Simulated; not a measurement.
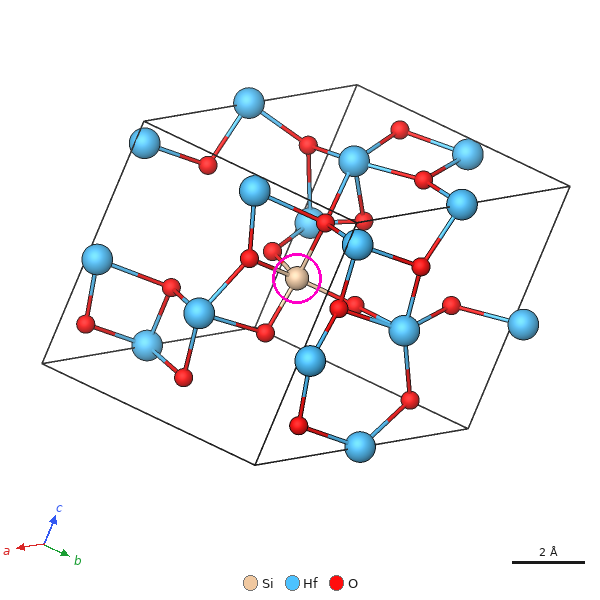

The crystal in a ball-and-stick representation, seen from a general direction. Thin lines show the supercell, with boundary atoms drawn in all their periodic places. The host is HfO₂, in a cell of 24 sites, and the cell is neutral. A ring marks the defect's site.

> Identify the point defect.

Silicon on a hafnium site (a substitutional impurity). It is bonded to five O at about 1.7 to 1.9 Å. Not all metal-metal contacts are counted.

The atoms were relaxed in the host's cell with the program, DFT PBE, scalar-relativistic, plane waves, PAW.

Timing: the PBE relaxation behind this (24 atoms in its input) took 21 s (wall time) on 8 threads of Intel Xeon 6975P-C (Granite Rapids), with a peak memory of 1.3 GiB. The machine was shared with other jobs. The program was a development build.
